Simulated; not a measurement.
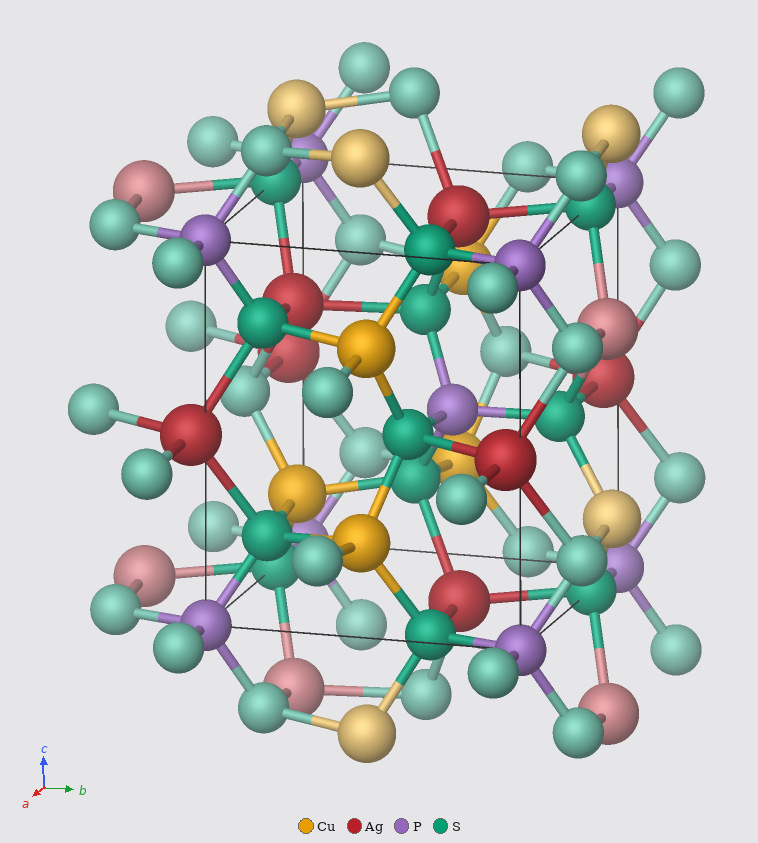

Ball-and-stick representation of a periodic structure, projected slightly off an axis. The parallelepiped is the unit cell. Every bond is drawn to its end, so some atoms lie outside the box, in fainter colours.

Cu₃Ag₃P₂S₈, a = 6.262 Å, b = 6.368 Å, c = 7.701 Å, α = 89.60°, β = 89.63°, γ = 89.50°. Starting structure: a structure listed in the Materials Project. Earlier steps of the study may have refined or changed the cell and positions. It went into a calculation with the program.

This one geometry was computed with an electronic-structure code (DFT, plane waves, PAW) at five levels of theory: HSE06, PBE, r2SCAN, PBE with spin-orbit coupling and PBE0. It was relaxed beforehand with r2SCAN.

Question: Which level gives the highest pressure at this volume, and what does that say about its equilibrium volume?

Answer: Highest: PBE (2.0 GPa) and PBE with spin-orbit coupling (2.0 GPa), which points to the largest equilibrium volume. Lowest, with the smallest volume: r2SCAN (0.0 GPa). Levels within 0.5 GPa of each other can't be told apart.

Question: How does the band gap change with the level of theory?

Answer: PBE with spin-orbit coupling: a gap of 1.06 eV, indirect; PBE: a gap of 1.07 eV, indirect; r2SCAN: a gap of 1.46 eV, indirect; HSE06: a gap of 2.35 eV, indirect; PBE0: a gap of 3.06 eV, indirect.

Question: Collect the results in a table.

Answer:
| level | cutoff (eV) | k-mesh of the run's cell | gap (eV) | pressure (GPa) |
| --- | --- | --- | --- | --- |
| HSE06 | 420 | 2×2×2 | 2.35 | 1.0 |
| PBE | 420 | 4×4×4 | 1.07 | 2.0 |
| r2SCAN | 500 | 4×4×4 | 1.46 | 0.0 |
| PBE with spin-orbit coupling | 420 | 4×4×4 | 1.06 | 2.0 |
| PBE0 | 420 | 2×2×2 | 3.06 | 0.8 |

Gaps are taken on the k-mesh, the band path or extra points of each run.

Time and hardware: 5 timed runs behind this (inputs of 16 atoms) took 26 s to 1.9 min of wall time each (median 63 s), on one NVIDIA H100 GPU, with 2 threads of AMD EPYC 7R13 (Zen 3). Among them: r2SCAN single point, 26 s; PBE band structure, 35 s; PBE0 single point, 82 s; HSE06 single point, 1.9 min. This isn't a like-for-like benchmark. The hosts were shared with other jobs. The program was a development build.
